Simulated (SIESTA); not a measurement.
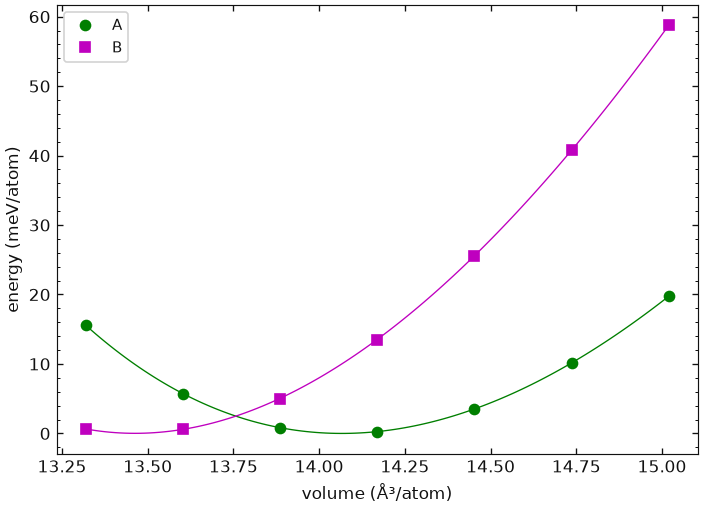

The figure compares two calculations of the energy against volume, each curve from its own zero. The first is for HgF₂, space group Fm-3m (No. 225).

The cell holds 3 atoms.

How it was computed, with SIESTA 5.4.2: DFT in numerical atomic orbitals with pseudopotentials, no spin polarisation; energies at scaled volumes of the given cell, shape and fractions fixed, counted from the fit's minimum, third-order Birch-Murnaghan fit. Level: LDA.

```csv
setting,value
k mesh,8×8×8
occupations,Fermi–Dirac
smearing width,0.05 eV
potentials,"PseudoDojo 0.4 standard, converted to PSML, two zetas on semicore shells"
program settings,"basis DZP, mesh cutoff 800 Ry"
```

In the second, the level changes from LDA to PBEsol.

Which of A and B is the second calculation, and what did the change do?

A. The equilibrium volume rises from 13.46 to 14.07 Å³/atom (+4.5 %) and the bulk modulus falls from 129 to 112 GPa (−13 %).

For both, limits of the calculation: mulliken charges of long orbitals; short basis over semicore shells; spin-orbit coupling left out, heavy elements; valence orbitals made in semicore potential.

V0 and the bulk modulus come from third-order Birch–Murnaghan fits.

Wall times with 3 atoms in the input: PBEsol single point (7 runs), 18 to 20 s each; LDA single point (7 runs), 18 to 20 s each; PBEsol equation of state, 2.2 min; LDA equation of state, 2.2 min. They ran on one thread of Arm Neoverse V2. Each time covers all that its run computed. The hosts were shared, so the times are rough.
